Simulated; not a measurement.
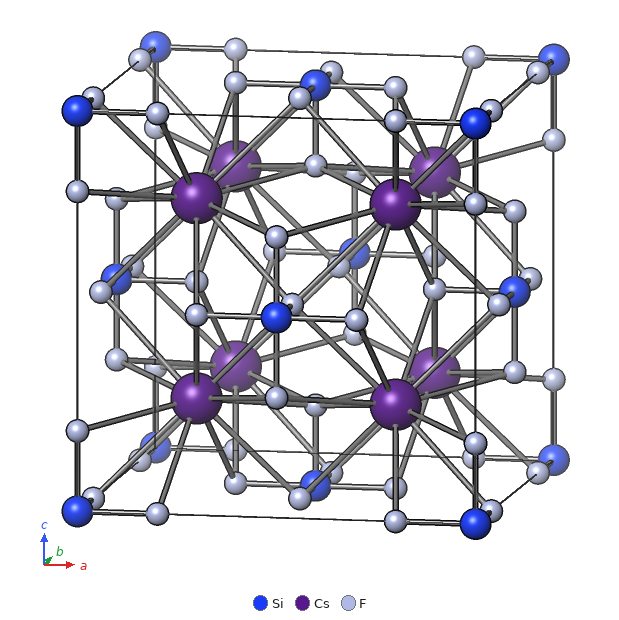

Drawn in the ball-and-stick manner and seen slightly off an axis. Atoms at the boundary of the conventional unit cell (the box) are drawn once for each face, edge or corner they touch.

The composition is Cs2SiF6.

Question: What is the coordination of F?

Answer: Each F has four Cs and one Si in a distorted square pyramidal arrangement.

Question: Give the coordination environment of Cs.

Answer: Each Cs has twelve F.

Question: How do the bonded atoms link up through the crystal?

Answer: With all bonds counted the structure is a three-dimensional framework. Leaving out the bonds to Cs, what remains is separate SiF6 groups.

Provenance: a structure as deposited in the Crystallography Open Database, scaled to 99.3 % of the listed volume. What is shown is the relaxed result from the program, DFT, PAW plane waves, PBE.

At this level of theory the cell isn't at rest (compressed, at 5 GPa), so its distances can differ from those at equilibrium, the more so the softer the solid.

Run time: the run behind this (9 atoms in its input) took 46 s of wall time on 2 threads of Arm Neoverse V1. The command was `dft run input.yaml --threads 2 --pin off --max-ram 3584MiB --backend cpu --events-out ev --progress --plain --runs-dir out`. The host was shared, and the program was a development build.
